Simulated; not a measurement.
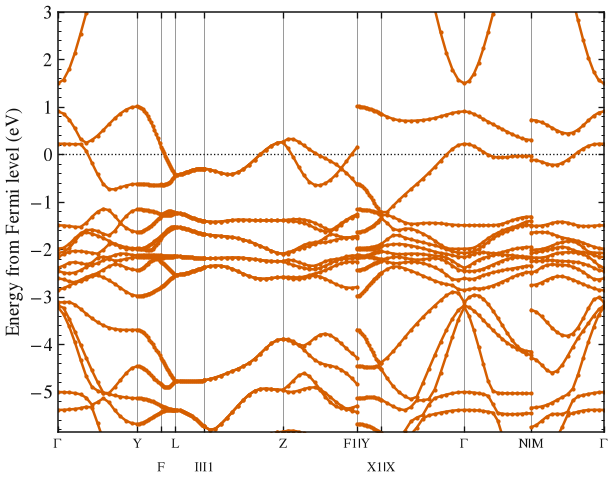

Band structure. Energies are counted from the Fermi level.

Question: Which system does the plot belong to?
A. Ti2AlC, space group P6_3/mmc (No. 194), 8 atoms in the cell (a = 3.057 Å, c = 13.686 Å (hexagonal axes)); r2SCAN
B. CuO, space group Cc (No. 9), 4 atoms in the primitive cell (a = 2.96 Å, b = 2.96 Å, c = 5.14 Å, α = 97.93°, β = 97.93°, γ = 72.32°); PBEsol
C. Ge, space group Cmmm, 1 atom in the primitive cell (a = 2.95 Å, b = 2.95 Å, c = 2.70 Å, α = 90.00°, β = 90.00°, γ = 123.51°); r2SCAN

Answer: B. A metal: 2 bands cross the Fermi level along this path. Bands cross the Fermi level on Γ–Y, F–L, I1–Z, Z–F1, X–Γ, Γ–N and M–Γ, and not on Y–F, L–I and Y–X1. At Z the nearest levels lie 1.39 eV below and 0.26 eV above the Fermi level.

Level of theory: PBEsol, built-in PAW, no spin polarisation, no spin-orbit coupling, 8×8×5 k mesh, 420 eV cutoff, Fermi-Dirac smearing of 0.05 eV.

The run has no spin polarisation, though such a crystal can be magnetic. Semilocal functionals often make such compounds metallic where correlation or magnetic order opens a gap, which also shifts bond lengths. The PAW data sets were made with another functional. The k mesh is thin for a metal, so its Fermi level is uncertain. The cell is under a strain of +2 % (biaxial). The cell is at −8 GPa in this functional. In reduced coordinates of the cell that was run, Y is (−0.5, −0.5, 0), F is (−0.526, −0.526, 0.326), L is (−0.5, −0.5, 0.5), I is (−0.634, −0.366, 0.5), I1 is (−0.366, 0.366, 0.5), Z is (0, 0, 0.5), F1 is (−0.474, −0.474, 0.674), X1 is (−0.612, −0.388, 0), X is (−0.388, 0.388, 0), N is (−0.5, 0, 0) and M is (−0.5, 0, 0.5).

Wall times: PBEsol band structure (4 atoms), 15 s on 2 threads of Arm Neoverse V1; r2SCAN band structure (2 runs), 15 to 26 s each on 2 to 4 threads of Intel Xeon at 2.5 GHz (Skylake/Cascade Lake). Launch command of the longest: `dft run input.yaml --threads 4 --pin off --max-ram 11264MiB --backend cpu --events-out ev --progress --plain --runs-dir out`. The times give a sense of scale, and aren't a controlled comparison. The hosts were shared, so the times are rough. The program was a development build.
